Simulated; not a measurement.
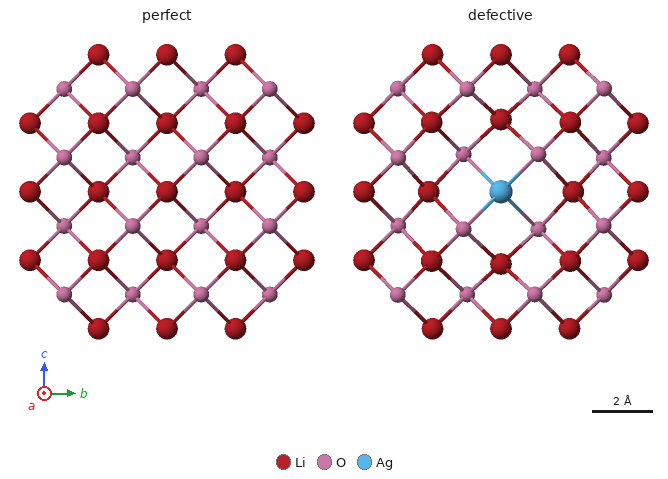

Left: perfect Li$_{2}$O. Right: the same region with one point defect, after relaxing the atoms in a supercell of 48 sites. Style: ball-and-stick. Shown: the atoms within 5.4 Å of one point, in a slice 4.2 Å thick across the line of sight, along the a axis.

Computed with DFT PBE, scalar-relativistic, plane waves, PAW. Set-up: plane-wave cutoff 420 eV; k-point mesh 2 × 2 × 2; occupations gaussian; smearing width 0.01 eV; mesh shifted by (0.5, 0.5, 0.5); collinear spin. The cell is small and the k-mesh coarse, so the numbers are rough. A uniform background neutralises the charged cell. The axes drawn are those of the host's conventional cell.

Which defect is it?

A lithium atom is replaced by silver.

The charge state of the cell is +1.

How does the lattice respond?

In the host the Li atom has 4 O at 2.00 Å, 6 Li at 2.31 Å; the Ag atom ends with 4 O at 2.19 Å, 6 Li at 2.44 Å. Of the host's atoms, an oxygen atom moves furthest from its site, by 0.19 Å.

Wall-clock times with 48 atoms in the input, where recorded: PBE single point, 5.1 s; PBE relaxation, 79 s. They ran on 4 threads of Arm Neoverse V1. The times give a sense of scale, and aren't a controlled comparison. The machines were shared with other jobs. The program was a development build.
